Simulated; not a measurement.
# Mo₄HN (slab): what the fields show

```yaml
crystal:
  lattice:
    - [2.71006, 0.00000, 0.00000]
    - [-0.90335, 2.55507, 0.00000]
    - [0.00000, 0.00000, 26.63826]
  atoms:
    - { symbol: Mo, position: [0.50000, 0.50000, 0.31909] }
    - { symbol: Mo, position: [0.00000, 0.00000, 0.40216] }
    - { symbol: Mo, position: [0.50736, 0.49205, 0.48539] }
    - { symbol: Mo, position: [0.02770, 0.97135, 0.57051] }
    - { symbol: N, position: [0.38603, 0.61303, 0.61611] }
    - { symbol: H, position: [0.40932, 0.58942, 0.65439] }
```

Relaxed with some atoms held in place (force components of up to 0.8 eV/Å remain on those); computed without spin polarisation.

The calculation used DFT PBEsol, scalar-relativistic, plane waves, PAW.

Core electrons are frozen (PAW), and the valence fields are smoothed inside the atomic spheres.

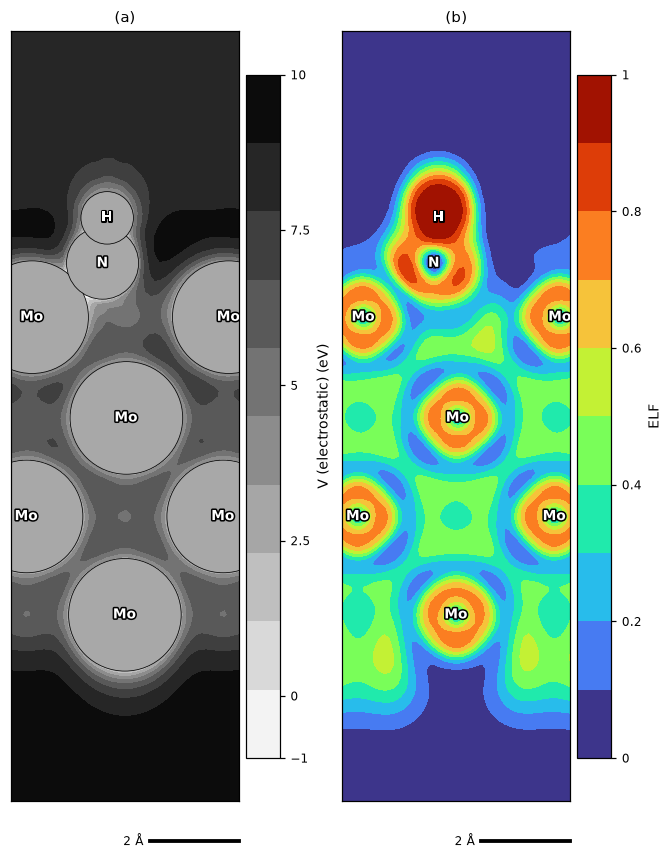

Figure 1. (a) electrostatic potential energy of an electron; (b) electron localisation function on the (110) plane of the calculation cell, a cut from vacuum to vacuum. Grey discs cover the atomic cores in the potential map.

> Describe what can be read from this map.

- The plane passes through Mo, N and H nuclei.
- N–H (1.02 Å): the ELF climbs to about 1 towards the hydrogen, as it does in any bond to H; a covalent bond by its length.
- Mo–N (2.00 Å): the ELF peaks at about 0.85 in the valence shell of N, 0.6 Å from its nucleus, and is about 0.25 at the midpoint.
- The features right at Mo lie inside the PAW spheres, where the map follows smoothed inner orbitals and isn't to be read closely.

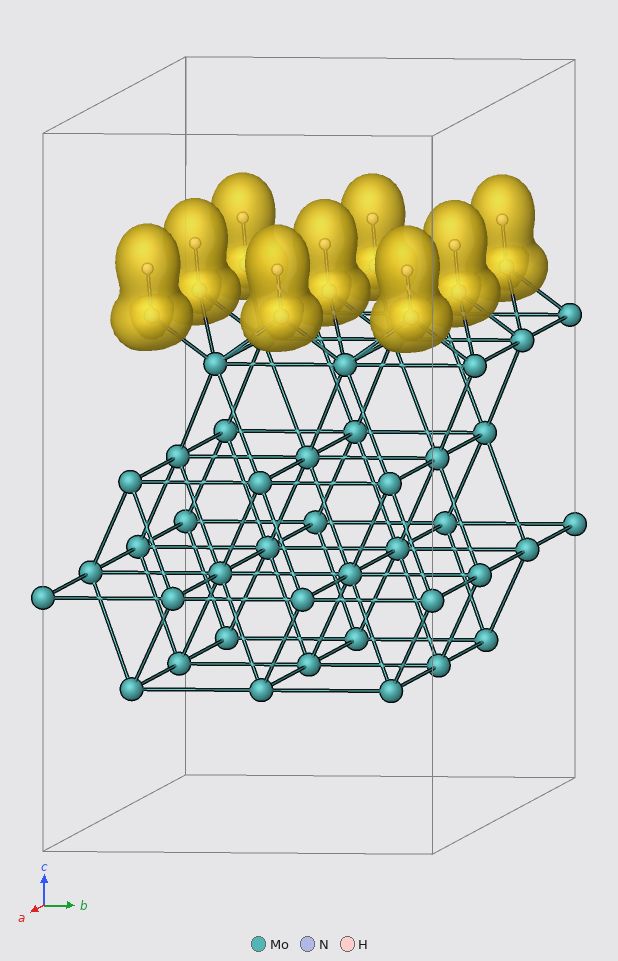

Figure 2. Isosurface of the electron localisation function at 0.7 (yellow), seen slightly off an axis. Only the valence region is drawn (cores and ρ < 0.01 e/Å³ removed). Sticks mark near contacts.

> Where are the electrons localised?

The ELF exceeds this value in one joined region spread over several atoms (H, N), in which their bonds and any lone pairs are merged, counted in one cell of 6 atoms. Counts are for one cell; the picture repeats the cell along the surface.

> Metal or insulator at this level of theory?

It has no gap at the Fermi level at this level of theory.

Cost: the PBEsol relaxation behind this (6 atoms in its input) took 61 s on 2 threads of AMD EPYC 9R45 (Zen 5), with a peak memory of 0.71 GiB. Command: `dft run input.yaml --threads 2 --pin off --max-ram 5120MiB --backend cpu --events-out ev --progress --plain --runs-dir out`. The host was shared with other jobs. The program was a development build.
